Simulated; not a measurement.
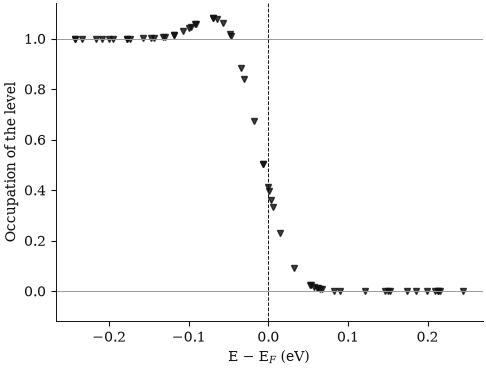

Occupations of the one-electron levels of the k mesh against their energy, from a run on ZrIr₃, space group Pm-3m (No. 221), 4 atoms in the cell, with the program.

Question: Name the smearing function and its width.

Answer: cold (Marzari-Vanderbilt) smearing with a width of 0.05 eV. The occupations overshoot 1 below the Fermi level (up to 1.08) but never turn negative, and they are not symmetric about it.

Cost: the run behind this (4 atoms in its input) took 11 s on one thread of Arm Neoverse V1. The host was shared with other jobs. The program was a development build.
